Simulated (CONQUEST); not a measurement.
**Tl$_{2}$S: geometry relaxation**

Tl$_{2}$S (P-3m1, 6 atoms in the cell), computed with Kohn-Sham DFT of a periodic cell, PW91, PseudoDojo NC PBE, no spin polarisation (CONQUEST 1.3).

The structure derives from an entry of the Crystallography Open Database. It belongs to a series of runs on one base structure; here: volume scaled by 1.08.

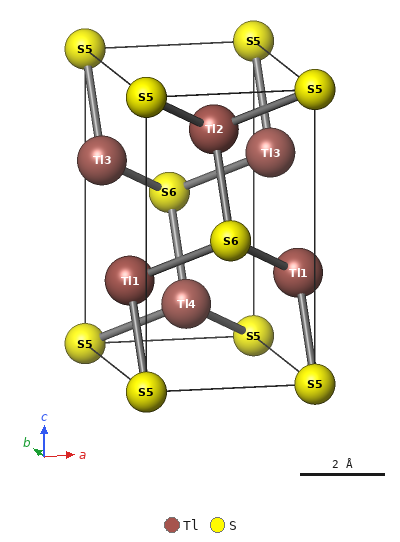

The structure as given in the input (ball-and-stick view of the cell of the calculation, seen slightly off an axis; atoms are numbered from 1 in the order of the input). Near neighbours in the crystal (not all of them lie inside the picture): Tl has 3 S at 2.94 Å; S has 6 Tl at 2.94 Å.

## Input file
```
IO.Title Tl2S
IO.Coordinates coords.dat
IO.FractionalAtomicCoords T
IO.Iprint 2
IO.Iprint_init 1
General.NumberOfSpecies 2
General.PseudopotentialType hamann
General.FunctionalType -109134
General.DifferentFunctional T
AtomMove.TypeOfRun cg
AtomMove.FullStress T
Grid.GridCutoff 80
DM.SolutionMethod diagon
Diag.MPMesh T
Diag.GammaCentred T
Diag.MPMeshX 4
Diag.MPMeshY 3
Diag.MPMeshZ 3
Diag.kT 0.00099223
minE.SCTolerance 1e-7
SC.MaxIters 100
IO.AtomChargeOutput T
AtomMove.NumSteps 30
AtomMove.WriteExtXYZ T
AtomMove.OutputFreq 1
AtomMove.WriteXSF F
IO.Iprint_SC 1
IO.Iprint_DM 1
AtomMove.MaxForceTol 1e-3
AtomMove.CGLineMin safe
IO.DumpChargeDensity T
IO.DumpESPot T
%block ChemicalSpeciesLabel
1 204.380 Tl
2 32.070 S
%endblock
```

Run on 1 thread of Intel Xeon (Granite Rapids), 16 GiB of memory available, shared host.

Launched with:
```bash
OMP_NUM_THREADS=1 Conquest
```

## Output
```
Simulation cell dimensions:     7.8523 a0 x    11.7558 a0 x    13.6005 a0

      Atomic coordinates (a0)
         Atom         X         Y         Z  Species
            1    0.0000    3.2234    4.5335        1
            2    3.9261    3.2234   11.3338        1
            3    0.0000    8.5323    9.0670        1
            4    3.9261    8.5323    2.2668        1
            5    0.0000    0.0000    0.0000        2
            6    3.9261    0.0000    6.8003        2

         Monkhorst-Pack mesh:   4 x   3 x   3 gamma-centred
        This calculation includes non-local pseudopotentials,
         with a maximum core radius of      8.39869461

    Job title: Tl2S
    Job to be run: CG atomic relaxation

    Ground state search:
      Support functions represented with PAO basis
      1:1 PAO to SF mapping
      Non-spin-polarised electrons
      Solving for the K matrix using diagonalisation
      Using Fermi-Dirac smearing

    Integration grid size:     32 x   48 x   60

    Integration grid spacing:  0.245 a0 x 0.245 a0 x 0.227 a0

    Number of species:  2
    --------------------------------------------------------
    |   #  mass (au)  Charge (e)  SF Rad (a0)  NSF  Label  |
    --------------------------------------------------------
    |   1    204.380      13.000        8.834   18  Tl     |
    |   2     32.070       6.000        6.380   13  S      |
    --------------------------------------------------------
          SCF tolerance:                 0.00000010
          SCF iterations:               100

    LibXC version:  6. 2. 2
    Using the GGA functional Perdew & Wang 91
    Using the GGA functional Perdew & Wang 91
    Minimum blocs/proc is     1440. Maximum blocs/proc is     1440
    set_atom_dens: In set_atomic_density, electrons :      64.000000000000

    Screened ion int: energy:    -199.811555852251 Ha

    cg_run: starting relaxation with safemin line minimisation
    cg_run: Tolerance:   0.0010 Ha/a0 Maximum steps:   30
          Harris-Foulkes Energy            :      -265.694504698090441 Ha
          Free Energy (E-TS)               :      -265.694509582520482 Ha
          Harris-Foulkes Energy            :      -265.660854414214384 Ha
          Free Energy (E-TS)               :      -265.661082369372650 Ha
          Harris-Foulkes Energy            :      -265.639390587270043 Ha
          Free Energy (E-TS)               :      -265.639418104219374 Ha
          Harris-Foulkes Energy            :      -265.638858711665193 Ha
          Free Energy (E-TS)               :      -265.638886311614328 Ha
          Harris-Foulkes Energy            :      -265.638474495664809 Ha
          Free Energy (E-TS)               :      -265.638502538972205 Ha
          Harris-Foulkes Energy            :      -265.638471190633254 Ha
          Free Energy (E-TS)               :      -265.638499218866457 Ha
          Harris-Foulkes Energy            :      -265.638471190044356 Ha
          Free Energy (E-TS)               :      -265.638499198717852 Ha
          Harris-Foulkes Energy            :      -265.638471027370997 Ha
          Free Energy (E-TS)               :      -265.638499021858365 Ha
          Harris-Foulkes Energy            :      -265.638471062427072 Ha
          Free Energy (E-TS)               :      -265.638499057887088 Ha
      PulayMixSC: Reached SCF tolerance of  0.75848E-07 after      9 iterations
      | Number of electrons      =        64.000087
      | GS Energy as E-(1/2)TS   =      -265.638485060157109 Ha
      | Free Energy as E-TS      =      -265.638499057887088 Ha
      |* Harris-Foulkes energy   =      -265.638471062427072 Ha
      |* DFT total energy        =      -265.638471062288545 Ha

      force: Forces on atoms (Ha/a0)
      force:  Atom   X              Y              Z
      force:     1   0.0000000000  -0.0021740031  -0.0001067254
      force:     2  -0.0000000000  -0.0021740031  -0.0001067254
      force:     3  -0.0000000000   0.0021740031   0.0001067254
      force:     4  -0.0000000000   0.0021740031   0.0001067254
      force:     5   0.0000000000   0.0000000000  -0.0000000000
      force:     6  -0.0000000000   0.0000000000   0.0000000000

      force: Maximum force :        0.00217400(Ha/a0) on atom         3 in y direction
      force: Force Residual:        0.00177720 Ha/a0
      force: Total stress:         -1.04390878     0.00000000     0.00000000 GPa
                             0.00000000    -0.11922397    -0.28114291
                             0.00000000    -0.28114290    -1.33936007
      force: Average pressure:      0.83416427 GPa

      get_E_and_F: Change in energy during last step of electronic optimisation: -0.35056E-07

    GeomOpt - Iter:    0 MaxF:   0.00217400 Ha/a0 E:    -265.63847106 Ha dE:     0.00000000 Ha

    cg_run: gamma =   0.00000000

      safemin: seeking bracketing triplet of points

          Harris-Foulkes Energy            :      -265.638484296485387 Ha
          Free Energy (E-TS)               :      -265.638512285683703 Ha
          Harris-Foulkes Energy            :      -265.638484239857746 Ha
          Free Energy (E-TS)               :      -265.638512227677211 Ha
          Harris-Foulkes Energy            :      -265.638484197833009 Ha
          Free Energy (E-TS)               :      -265.638512184511342 Ha
          Harris-Foulkes Energy            :      -265.638484223754972 Ha
          Free Energy (E-TS)               :      -265.638512211174600 Ha
      PulayMixSC: Reached SCF tolerance of  0.66092E-07 after      4 iterations
      | Number of electrons      =        64.000075
      | GS Energy as E-(1/2)TS   =      -265.638498217464814 Ha
      | Free Energy as E-TS      =      -265.638512211174600 Ha
      |* Harris-Foulkes energy   =      -265.638484223754972 Ha
      |* DFT total energy        =      -265.638484223712226 Ha
      get_E_and_F: Change in energy during last step of electronic optimisation: -0.25922E-07
          Harris-Foulkes Energy            :      -265.638496938212882 Ha
          Free Energy (E-TS)               :      -265.638524919528948 Ha
          Harris-Foulkes Energy            :      -265.638496869903406 Ha
          Free Energy (E-TS)               :      -265.638524849505075 Ha
          Harris-Foulkes Energy            :      -265.638496835560431 Ha
          Free Energy (E-TS)               :      -265.638524814218499 Ha
          Harris-Foulkes Energy            :      -265.638496861211081 Ha
          Free Energy (E-TS)               :      -265.638524840603225 Ha
      PulayMixSC: Reached SCF tolerance of  0.68801E-07 after      4 iterations
      | Number of electrons      =        64.000075
      | GS Energy as E-(1/2)TS   =      -265.638510850907153 Ha
      | Free Energy as E-TS      =      -265.638524840603225 Ha
      |* Harris-Foulkes energy   =      -265.638496861211081 Ha
      |* DFT total energy        =      -265.638496861142926 Ha
      get_E_and_F: Change in energy during last step of electronic optimisation: -0.25651E-07
          Harris-Foulkes Energy            :      -265.638520744827986 Ha
          Free Energy (E-TS)               :      -265.638548712158808 Ha
          Harris-Foulkes Energy            :      -265.638520594752606 Ha
          Free Energy (E-TS)               :      -265.638548558628145 Ha
          Harris-Foulkes Energy            :      -265.638520534277973 Ha
          Free Energy (E-TS)               :      -265.638548496511191 Ha
          Harris-Foulkes Energy            :      -265.638520583872719 Ha
          Free Energy (E-TS)               :      -265.638548547559139 Ha
          Harris-Foulkes Energy            :      -265.638520581658327 Ha
          Free Energy (E-TS)               :      -265.638548545285460 Ha
      PulayMixSC: Reached SCF tolerance of  0.19844E-07 after      5 iterations
      | Number of electrons      =        64.000088
      | GS Energy as E-(1/2)TS   =      -265.638534563471922 Ha
      | Free Energy as E-TS      =      -265.638548545285460 Ha
      |* Harris-Foulkes energy   =      -265.638520581658327 Ha
      |* DFT total energy        =      -265.638520581654802 Ha
      get_E_and_F: Change in energy during last step of electronic optimisation:  0.22144E-08
          Harris-Foulkes Energy            :      -265.638560587930442 Ha
          Free Energy (E-TS)               :      -265.638588524618456 Ha
          Harris-Foulkes Energy            :      -265.638560645179894 Ha
          Free Energy (E-TS)               :      -265.638588576246946 Ha
          Harris-Foulkes Energy            :      -265.638560552231070 Ha
          Free Energy (E-TS)               :      -265.638588480805424 Ha
          Harris-Foulkes Energy            :      -265.638560640601327 Ha
          Free Energy (E-TS)               :      -265.638588571866251 Ha
          Harris-Foulkes Energy            :      -265.638560631442942 Ha
          Free Energy (E-TS)               :      -265.638588562466964 Ha
      PulayMixSC: Reached SCF tolerance of  0.38972E-07 after      5 iterations
      | Number of electrons      =        64.000088
      | GS Energy as E-(1/2)TS   =      -265.638574596954982 Ha
      | Free Energy as E-TS      =      -265.638588562466964 Ha
      |* Harris-Foulkes energy   =      -265.638560631442942 Ha
      |* DFT total energy        =      -265.638560631436690 Ha
      get_E_and_F: Change in energy during last step of electronic optimisation:  0.91584E-08
          Harris-Foulkes Energy            :      -265.638613932311785 Ha
          Free Energy (E-TS)               :      -265.638641819217185 Ha
          Harris-Foulkes Energy            :      -265.638613407410958 Ha
          Free Energy (E-TS)               :      -265.638641280956051 Ha
          Harris-Foulkes Energy            :      -265.638613221371997 Ha
          Free Energy (E-TS)               :      -265.638641090131614 Ha
          Harris-Foulkes Energy            :      -265.638613375910609 Ha
          Free Energy (E-TS)               :      -265.638641249858551 Ha
          Harris-Foulkes Energy            :      -265.638613355636267 Ha
          Free Energy (E-TS)               :      -265.638641229076541 Ha
      PulayMixSC: Reached SCF tolerance of  0.75725E-07 after      5 iterations
      | Number of electrons      =        64.000088
      | GS Energy as E-(1/2)TS   =      -265.638627292356375 Ha
      | Free Energy as E-TS      =      -265.638641229076541 Ha
      |* Harris-Foulkes energy   =      -265.638613355636267 Ha
      |* DFT total energy        =      -265.638613355610573 Ha
      get_E_and_F: Change in energy during last step of electronic optimisation:  0.20274E-07
          Harris-Foulkes Energy            :      -265.638610770796731 Ha
          Free Energy (E-TS)               :      -265.638638553292196 Ha
          Harris-Foulkes Energy            :      -265.638608971088729 Ha
          Free Energy (E-TS)               :      -265.638636728169729 Ha
          Harris-Foulkes Energy            :      -265.638609045406156 Ha
          Free Energy (E-TS)               :      -265.638636796384105 Ha
          Harris-Foulkes Energy            :      -265.638608847022283 Ha
          Free Energy (E-TS)               :      -265.638636605597924 Ha
          Harris-Foulkes Energy            :      -265.638608805785395 Ha
          Free Energy (E-TS)               :      -265.638636563450802 Ha
          Harris-Foulkes Energy            :      -265.638608811599397 Ha
          Free Energy (E-TS)               :      -265.638636569430332 Ha
      PulayMixSC: Reached SCF tolerance of  0.26511E-07 after      6 iterations
      | Number of electrons      =        64.000088
      | GS Energy as E-(1/2)TS   =      -265.638622690514865 Ha
      | Free Energy as E-TS      =      -265.638636569430332 Ha
      |* Harris-Foulkes energy   =      -265.638608811599397 Ha
      |* DFT total energy        =      -265.638608811602978 Ha
      get_E_and_F: Change in energy during last step of electronic optimisation: -0.58140E-08

      safemin: Interpolating minimum

          Harris-Foulkes Energy            :      -265.638629179127292 Ha
          Free Energy (E-TS)               :      -265.638656986594640 Ha
          Harris-Foulkes Energy            :      -265.638628454715786 Ha
          Free Energy (E-TS)               :      -265.638656274391451 Ha
          Harris-Foulkes Energy            :      -265.638628573274275 Ha
          Free Energy (E-TS)               :      -265.638656396711667 Ha
          Harris-Foulkes Energy            :      -265.638628369118635 Ha
          Free Energy (E-TS)               :      -265.638656187494973 Ha
          Harris-Foulkes Energy            :      -265.638628388935331 Ha
          Free Energy (E-TS)               :      -265.638656207960025 Ha
      PulayMixSC: Reached SCF tolerance of  0.73402E-07 after      5 iterations
      | Number of electrons      =        64.000087
      | GS Energy as E-(1/2)TS   =      -265.638642298447678 Ha
      | Free Energy as E-TS      =      -265.638656207960025 Ha
      |* Harris-Foulkes energy   =      -265.638628388935331 Ha
      |* DFT total energy        =      -265.638628388904294 Ha

      force: Forces on atoms (Ha/a0)
      force:  Atom   X              Y              Z
      force:     1  -0.0000000000  -0.0000212993  -0.0000107548
      force:     2   0.0000000000  -0.0000212992  -0.0000107558
      force:     3   0.0000000000   0.0000212993   0.0000107548
      force:     4   0.0000000000   0.0000212992   0.0000107558
      force:     5  -0.0000000000  -0.0000000000   0.0000000000
      force:     6   0.0000000000  -0.0000000000  -0.0000000000

      force: Maximum force :        0.00002130(Ha/a0) on atom         1 in y direction
      force: Force Residual:        0.00001948 Ha/a0
      force: Total stress:         -1.27016405     0.00000000     0.00000000 GPa
                             0.00000000    -0.65948944    -0.29245154
                             0.00000000    -0.29245154    -1.57502235
      force: Average pressure:      1.16822528 GPa

      get_E_and_F: Change in energy during last step of electronic optimisation: -0.19817E-07
      safemin: exit after    7 iterations with energy     -265.6386283889 Ha

      Simulation cell dimensions:     7.8523 a0 x    11.7558 a0 x    13.6005 a0

      Atomic coordinates (a0)
         Atom         X         Y         Z  Species
            1    0.0000    3.1877    4.5318        1
            2    3.9261    3.1877   11.3320        1
            3   -0.0000    8.5681    9.0688        1
            4    3.9261    8.5681    2.2685        1
            5    0.0000    0.0000   -0.0000        2
            6    3.9261    0.0000    6.8003        2

    GeomOpt - Iter:    1 MaxF:   0.00002130 Ha/a0 E:    -265.63862839 Ha dE:    -0.00015733 Ha

    Force Residual:              0.00001948 Ha/a0
    Maximum force:               0.00002130 Ha/a0
    Force tolerance:             0.00100000 Ha/a0
    Energy change:              -0.00015733 Ha

    GeomOpt converged in    1 iterations
    cg_run: maximum force below threshold:      0.00002 Ha/a0

    BIBLIOGRAPHY: Please consider citing the following references in the conquest.bib file

    CONQUEST:         Bowler2002pt, Miyazaki2004, Nakata2020
    Basis:            Bowler2019
    DM:               Bowler:2006xr
    Pseudopotentials: Hamann2013, Bowler2019
    XC references from LibXC:
      J. P. Perdew. In P. Ziesche and H. Eschrig, editors, Proceedings of the 75. WE-Heraeus-Seminar and 21st Annual Internati
      J. P. Perdew, J. A. Chevary, S. H. Vosko, K. A. Jackson, M. R. Pederson, D. J. Singh, and C. Fiolhais.,  Phys. Rev. B 46
      J. P. Perdew. In P. Ziesche and H. Eschrig, editors, Proceedings of the 75. WE-Heraeus-Seminar and 21st Annual Internati
      J. P. Perdew, J. A. Chevary, S. H. Vosko, K. A. Jackson, M. R. Pederson, D. J. Singh, and C. Fiolhais.,  Phys. Rev. B 46

    Warnings written to file Conquest_warnings; please check
```

## File coords.dat
```
    7.8522685112     0.0000000000     0.0000000000
    0.0000000000    11.7557830644     0.0000000000
    0.0000000000     0.0000000000    13.6005280173
6
  0.0000000000   0.2742000000   0.3333333330 1 T T T
  0.5000000000   0.2742000000   0.8333333330 1 T T T
  0.0000000000   0.7258000000   0.6666666670 1 T T T
  0.5000000000   0.7258000000   0.1666666670 1 T T T
  0.0000000000   0.0000000000   0.0000000000 2 T T T
  0.5000000000   0.0000000000   0.5000000000 2 T T T
```

## Trajectory as extended XYZ (Å, eV, eV/Å), 2 frames, from step=0 to step=1
```
6
Lattice="4.1552 0.0000 0.0000 0.0000 6.2209 0.0000 0.0000 0.0000 7.1971" Properties=species:S:1:pos:R:3:forces:R:3 step=0 energy=-7228.39104
Tl    0.0000    1.7058    2.3990    0.0000  -0.1118  -0.0055
Tl    2.0776    1.7058    5.9976    0.0000  -0.1118  -0.0055
Tl    0.0000    4.5151    4.7981    0.0000   0.1118   0.0055
Tl    2.0776    4.5151    1.1995    0.0000   0.1118   0.0055
S     0.0000    0.0000    0.0000    0.0000   0.0000   0.0000
S     2.0776    0.0000    3.5985    0.0000   0.0000   0.0000
6
Lattice="4.1552 0.0000 0.0000 0.0000 6.2209 0.0000 0.0000 0.0000 7.1971" Properties=species:S:1:pos:R:3:forces:R:3 step=1 energy=-7228.39532
Tl    0.0000    1.6868    2.3981    0.0000  -0.0011  -0.0006
Tl    2.0776    1.6868    5.9966    0.0000  -0.0011  -0.0006
Tl    0.0000    4.5341    4.7990    0.0000   0.0011   0.0006
Tl    2.0776    4.5341    1.2004    0.0000   0.0011   0.0006
S     0.0000    0.0000    0.0000    0.0000   0.0000   0.0000
S     2.0776    0.0000    3.5985    0.0000   0.0000   0.0000
```

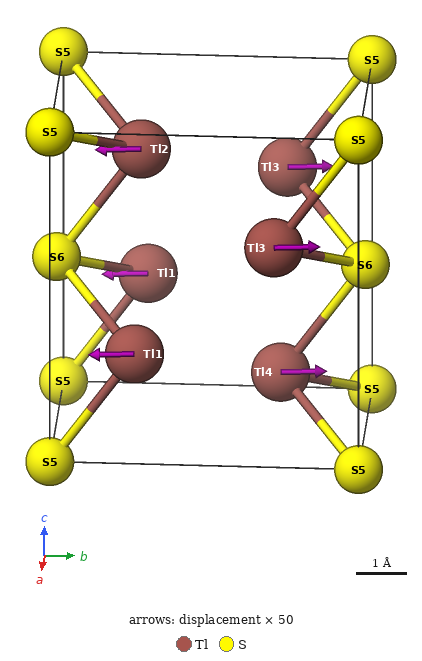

The starting structure with the displacements as pink arrows, magnified 50 times (ball-and-stick view of the cell of the calculation, seen at an oblique angle). The energy falls by 0.7 meV per atom in 1 geometry step. The largest force component goes from 0.11 to 0.0011 eV/Å. The largest moves, 0.019 Å, are those of Tl1, Tl2, Tl3 and Tl4. S stays in place. The cell stays as it was. Distances before and after: Tl1–S5 2.944 → 2.932 Å. The space group stays P-3m1 (No. 164). (Atoms are counted from 1 in the order of the input.)

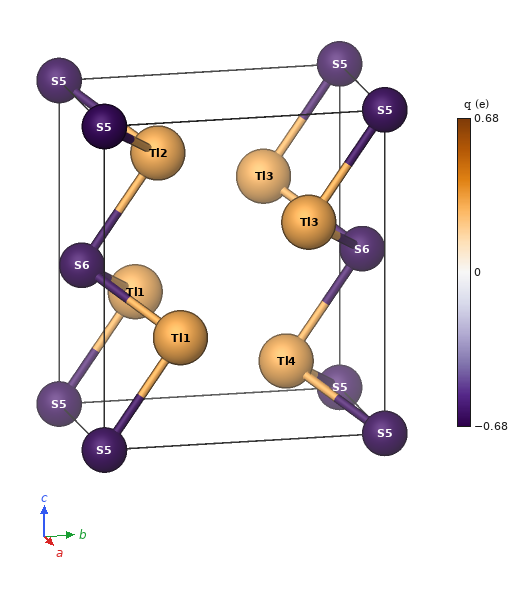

Mulliken charges, as the colour of each atom (ball-and-stick view of the cell of the calculation, seen slightly off an axis; atoms are numbered from 1 in the order of the input). By element: Tl +0.32 and S −0.65 e.

## Summary

```json
{"quantity": "outcome", "value": "converged"}
{"quantity": "space group (tolerance 0.01 Å)", "value": "P-3m1 (164)"}
{"quantity": "electrons treated", "value": "64"}
{"quantity": "free energy", "value": "−7228.3961 eV"}
{"quantity": "Fermi energy", "value": "−4.190 eV"}
{"quantity": "gap on the k-point mesh", "value": "0.19 eV"}
{"quantity": "pressure", "value": "1.17 GPa"}
{"quantity": "final volume", "value": "186.04 Å³"}
{"quantity": "largest force (length of the vector) at the end", "value": "0.001 eV/Å"}
{"quantity": "final cell", "value": "a = 4.155 Å, b = 6.221 Å, c = 7.197 Å, α = 90.00°, β = 90.00°, γ = 90.00°"}
{"quantity": "wall time", "value": "2 min"}
{"quantity": "peak memory", "value": "0.73 GiB"}
```

## Notes

Further notes kept with the run: read_and_write: Functional in input file differs to pseudopotential but proceeding: -109134 101. Points of doubt noted for this run: potential of other functional. Spin–orbit coupling is left out, which matters for Tl.
